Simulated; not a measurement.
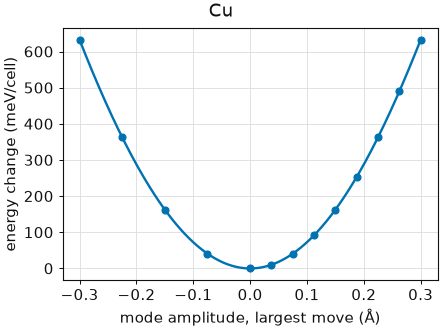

The plot gives the computed energy change against mode amplitude for Cu, space group I4/mmm (No. 139).

Cell as given: a = 2.461 Å, b = 2.461 Å, c = 3.988 Å, α = 87.80°, β = 87.80°, γ = 71.78°; 2 atoms.

Computed with an electronic-structure code: a normal mode of the cell frozen into a crystal at growing amplitude, by plane-wave density functional theory with PAW datasets, free energies less that of the undisturbed cell; scalar-relativistic. Level: PBEsol, no spin polarisation.

- wave cutoff: 420 eV
- k mesh: 20×20×12
- occupations: Gaussian
- smearing width: 0.15 eV
- k shift: (0, 0, 0) (mesh steps)
- start: as given

The points at mode amplitude −0.225, −0.075, 0.15 and 0.3 follow from computed ones by symmetry.

Tabulate the plotted points.

```json
{"mode amplitude, largest move (Å)": "-0.3000", "energy change (meV/cell)": "632.7"}
{"mode amplitude, largest move (Å)": "-0.2250", "energy change (meV/cell)": "362.9"}
{"mode amplitude, largest move (Å)": "-0.1500", "energy change (meV/cell)": "162.7"}
{"mode amplitude, largest move (Å)": "-0.0750", "energy change (meV/cell)": "40.9"}
{"mode amplitude, largest move (Å)": "0.0000", "energy change (meV/cell)": "0.0"}
{"mode amplitude, largest move (Å)": "0.0375", "energy change (meV/cell)": "10.2"}
{"mode amplitude, largest move (Å)": "0.0750", "energy change (meV/cell)": "40.9"}
{"mode amplitude, largest move (Å)": "0.1125", "energy change (meV/cell)": "91.8"}
{"mode amplitude, largest move (Å)": "0.1500", "energy change (meV/cell)": "162.7"}
{"mode amplitude, largest move (Å)": "0.1875", "energy change (meV/cell)": "253.3"}
{"mode amplitude, largest move (Å)": "0.2250", "energy change (meV/cell)": "362.9"}
{"mode amplitude, largest move (Å)": "0.2625", "energy change (meV/cell)": "490.0"}
{"mode amplitude, largest move (Å)": "0.3000", "energy change (meV/cell)": "632.7"}
```

Note: reference crystal is not relaxed.

Cost: 9 of the runs behind this (PBEsol single point; inputs of 2 atoms) took 16 to 22 s of wall time each (median 17 s), on 2 threads of Intel Xeon Platinum 8488C (Sapphire Rapids). Launch command: `dft run input.yaml --threads 2 --pin off --max-ram 5120MiB --backend cpu --events-out ev --progress --plain --runs-dir out`. The hosts were shared with other jobs. The program was a development build.
